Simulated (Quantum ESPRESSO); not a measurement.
# CaS (Oldhamite) (Fm-3m) in Quantum ESPRESSO: a series of runs, part 2 of 2

Quantum ESPRESSO 7.5. Earlier steps stand in the parts before.

## Step 9: Single point, LDA, 24.36 Å³/atom

pw.in reads:

```
&CONTROL
  calculation = 'scf'
  prefix = 'pwscf'
  outdir = './tmp'
  pseudo_dir = './pseudo'
  tstress = .true.
  disk_io = 'nowf'
/
&SYSTEM
  ibrav = 0
  nat = 2
  ntyp = 2
  ecutwfc = 45
  ecutrho = 360
  nbnd = 14
  occupations = 'smearing'
  smearing = 'fd'
  degauss = 0.00367493
/
&ELECTRONS
  conv_thr = 4d-10
  electron_maxstep = 120
  mixing_beta = 0.5
/
ATOMIC_SPECIES
Ca    40.0780 ca_lda_v1.uspp.F.UPF
S     32.0600 s_lda_v1.4.uspp.F.UPF
CELL_PARAMETERS angstrom
   0.0000000000    2.8987592541    2.8987592541
   2.8987592541    0.0000000000    2.8987592541
   2.8987592541    2.8987592541    0.0000000000
ATOMIC_POSITIONS crystal
Ca     0.0000000000    0.0000000000    0.0000000000
S      0.5000000000    0.5000000000    0.5000000000
K_POINTS automatic
8 8 8 0 0 0
```

Potentials or basis: GBRV 1.5 LDA.

On the command line:

```bash
> OMP_NUM_THREADS=1 mpirun -n 2 pw.x -nk 2 -in pw.in > pw.out
```

Run time: 11 s. Hardware: 2 MPI ranks of Arm Neoverse V2, shared host; peak memory 0.24 GiB.

It converged, with:

- Free energy: -1351.3742 eV
- Pressure: -6.5 GPa
- Band gap on the k mesh: 2.27 eV, indirect (least direct gap 3.05 eV)

## Step 10: Equation of state, LDA

No new run: the results of the series are fitted here.

What came out:

* Equilibrium volume: 21.53 Å³/atom (rough: see the caveat)
* Bulk modulus: 68 GPa (rough)

Energy against volume, from the lowest point:
| volume (Å³/atom) | energy (meV/atom) |
| --- | --- |
| 21.600 | 0.00 |
| 22.060 | 2.60 |
| 22.519 | 8.84 |
| 22.979 | 18.34 |
| 23.439 | 30.82 |
| 23.898 | 45.93 |
| 24.358 | 63.33 |

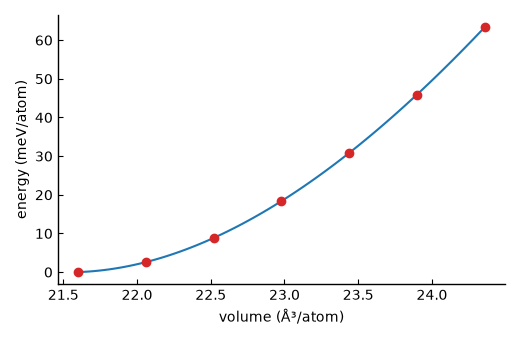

Energy against volume with the fitted curve.

Caveat: the fit and the pressures disagree, or the minimum lies at the end of the range.

## Step 11: Band structure, LDA

pw.in: that of step 9 with these lines changed.

```diff
@@ -5,4 +5,5 @@
   pseudo_dir = './pseudo'
+  tprnfor = .true.
   tstress = .true.
-  disk_io = 'nowf'
+  disk_io = 'low'
 /
@@ -28,5 +29,5 @@
 CELL_PARAMETERS angstrom
-   0.0000000000    2.8987592541    2.8987592541
-   2.8987592541    0.0000000000    2.8987592541
-   2.8987592541    2.8987592541    0.0000000000
+   0.0000000000    2.8430000000    2.8430000000
+   2.8430000000    0.0000000000    2.8430000000
+   2.8430000000    2.8430000000    0.0000000000
 ATOMIC_POSITIONS crystal
```

bands.in reads:

```
&CONTROL
  calculation = 'bands'
  prefix = 'pwscf'
  outdir = './tmp'
  pseudo_dir = './pseudo'
  disk_io = 'low'
  verbosity = 'high'
/
&SYSTEM
  ibrav = 0
  nat = 2
  ntyp = 2
  ecutwfc = 45
  ecutrho = 360
  nbnd = 14
  occupations = 'smearing'
  smearing = 'fd'
  degauss = 0.00367493
/
&ELECTRONS
  conv_thr = 1d-08
  electron_maxstep = 120
  mixing_beta = 0.5
  diago_full_acc = .true.
  startingwfc = 'random'
/
ATOMIC_SPECIES
Ca    40.0780 ca_lda_v1.uspp.F.UPF
S     32.0600 s_lda_v1.4.uspp.F.UPF
CELL_PARAMETERS angstrom
   0.0000000000    2.8430000000    2.8430000000
   2.8430000000    0.0000000000    2.8430000000
   2.8430000000    2.8430000000    0.0000000000
ATOMIC_POSITIONS crystal
Ca     0.0000000000    0.0000000000    0.0000000000
S      0.5000000000    0.5000000000    0.5000000000
K_POINTS crystal
60
 0.0000000000  0.0000000000  0.0000000000 1
 0.0625000000  0.0000000000  0.0625000000 1
 0.1250000000  0.0000000000  0.1250000000 1
 0.1875000000  0.0000000000  0.1875000000 1
 0.2500000000  0.0000000000  0.2500000000 1
 0.3125000000  0.0000000000  0.3125000000 1
 0.3750000000  0.0000000000  0.3750000000 1
 0.4375000000  0.0000000000  0.4375000000 1
 0.5000000000  0.0000000000  0.5000000000 1
 0.5000000000  0.0625000000  0.5625000000 1
 0.5000000000  0.1250000000  0.6250000000 1
 0.5000000000  0.1875000000  0.6875000000 1
 0.5000000000  0.2500000000  0.7500000000 1
 0.4375000000  0.3125000000  0.7500000000 1
 0.3750000000  0.3750000000  0.7500000000 1
 0.3375000000  0.3375000000  0.6750000000 1
 0.3000000000  0.3000000000  0.6000000000 1
 0.2625000000  0.2625000000  0.5250000000 1
 0.2250000000  0.2250000000  0.4500000000 1
 0.1875000000  0.1875000000  0.3750000000 1
 0.1500000000  0.1500000000  0.3000000000 1
 0.1125000000  0.1125000000  0.2250000000 1
 0.0750000000  0.0750000000  0.1500000000 1
 0.0375000000  0.0375000000  0.0750000000 1
 0.0000000000  0.0000000000  0.0000000000 1
 0.0625000000  0.0625000000  0.0625000000 1
 0.1250000000  0.1250000000  0.1250000000 1
 0.1875000000  0.1875000000  0.1875000000 1
 0.2500000000  0.2500000000  0.2500000000 1
 0.3125000000  0.3125000000  0.3125000000 1
 0.3750000000  0.3750000000  0.3750000000 1
 0.4375000000  0.4375000000  0.4375000000 1
 0.5000000000  0.5000000000  0.5000000000 1
 0.5250000000  0.4500000000  0.5250000000 1
 0.5500000000  0.4000000000  0.5500000000 1
 0.5750000000  0.3500000000  0.5750000000 1
 0.6000000000  0.3000000000  0.6000000000 1
 0.6250000000  0.2500000000  0.6250000000 1
 0.5833333333  0.2500000000  0.6666666667 1
 0.5416666667  0.2500000000  0.7083333333 1
 0.5000000000  0.2500000000  0.7500000000 1
 0.5000000000  0.2857142857  0.7142857143 1
 0.5000000000  0.3214285714  0.6785714286 1
 0.5000000000  0.3571428571  0.6428571429 1
 0.5000000000  0.3928571429  0.6071428571 1
 0.5000000000  0.4285714286  0.5714285714 1
 0.5000000000  0.4642857143  0.5357142857 1
 0.5000000000  0.5000000000  0.5000000000 1
 0.4821428571  0.4821428571  0.5357142857 1
 0.4642857143  0.4642857143  0.5714285714 1
 0.4464285714  0.4464285714  0.6071428571 1
 0.4285714286  0.4285714286  0.6428571429 1
 0.4107142857  0.4107142857  0.6785714286 1
 0.3928571429  0.3928571429  0.7142857143 1
 0.3750000000  0.3750000000  0.7500000000 1
 0.6250000000  0.2500000000  0.6250000000 1
 0.5937500000  0.1875000000  0.5937500000 1
 0.5625000000  0.1250000000  0.5625000000 1
 0.5312500000  0.0625000000  0.5312500000 1
 0.5000000000  0.0000000000  0.5000000000 1
```

On the command line:

```bash
> OMP_NUM_THREADS=1 mpirun -n 2 pw.x -nk 2 -in pw.in > pw.out
> OMP_NUM_THREADS=1 mpirun -n 2 pw.x -nk 2 -in bands.in > bands.out
```

Wall time 28 s (2 MPI ranks of Arm Neoverse V2, shared host); peak memory 0.22 GiB.

It converged, with:

```yaml
Free_energy: -1351.4642 eV
Pressure: -3.9 GPa
Band_gap_on_the_k_mesh: 2.14 eV, indirect (least direct gap 2.97 eV)
Band_gap_along_the_path: 2.14 eV, indirect (least direct gap 2.97 eV)
```

Levels at the corners of the path, in eV from the valence-band top:
| point | band 6 | band 7 | band 8 | band 9 | band 10 | band 11 |
| --- | --- | --- | --- | --- | --- | --- |
| Γ | 0.00 | 0.00 | 0.00 | 3.90 | 3.97 | 3.97 |
| X | -2.33 | -0.82 | -0.82 | 2.14 | 5.47 | 5.77 |
| W | -1.83 | -1.83 | -1.60 | 4.65 | 4.65 | 5.83 |
| K | -2.09 | -1.93 | -1.05 | 3.49 | 6.15 | 6.27 |
| Γ | 0.00 | 0.00 | 0.00 | 3.90 | 3.97 | 3.97 |
| L | -3.19 | -1.20 | -1.20 | 5.02 | 5.91 | 6.04 |
| U | -2.09 | -1.93 | -1.05 | 3.49 | 6.15 | 6.27 |
| W | -1.83 | -1.83 | -1.60 | 4.65 | 4.65 | 5.83 |
| L | -3.19 | -1.20 | -1.20 | 5.02 | 5.91 | 6.04 |
| K | -2.09 | -1.93 | -1.05 | 3.49 | 6.15 | 6.27 |
| U | -2.09 | -1.93 | -1.05 | 3.49 | 6.15 | 6.27 |
| X | -2.33 | -0.82 | -0.82 | 2.14 | 5.47 | 5.77 |

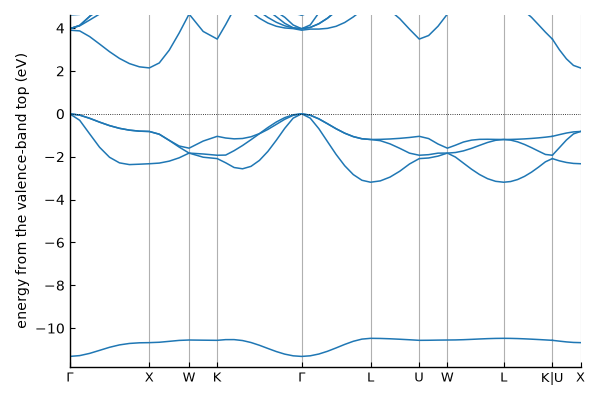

Bands along the path. Deeper bands lie below the picture.

## Step 12: For comparison

An earlier run on the cell as given: functional PBEsol; potentials or basis GBRV 1.5 PBEsol; cutoff 612 eV; density cutoff 4898 eV; k mesh 8 × 8 × 8; occupations fermi-dirac, width 0.05 eV; no spin polarisation.

* Pressure: -1.7 GPa
* Band gap on the k mesh: 2.23 eV, indirect (least direct gap 3.05 eV)

## Step 13: Summary

| task | level | potentials or basis | form of the LDA correlation | gap on the mesh (eV) | pressure (GPa) |
| --- | --- | --- | --- | --- | --- |
| band structure | PBEsol | GBRV 1.5 PBEsol | - | 2.23 | -1.7 |
| equation of state | LDA | GBRV 1.5 LDA | PZ81 | - | - |
| band structure | LDA | GBRV 1.5 LDA | PZ81 | 2.14 | -3.9 |
| single point | PBEsol | GBRV 1.5 PBEsol | - | 2.23 | -1.7 |

Alike in all rows: no spin polarisation; cell as given; k mesh 8 × 8 × 8; cutoff (eV) 612; smearing fermi-dirac 0.05 eV.

Caveats: the fit and the pressures disagree, or the minimum lies at the end of the range (some runs).

Total energies depend on the potentials used, so only differences within one code and one set of settings carry meaning.
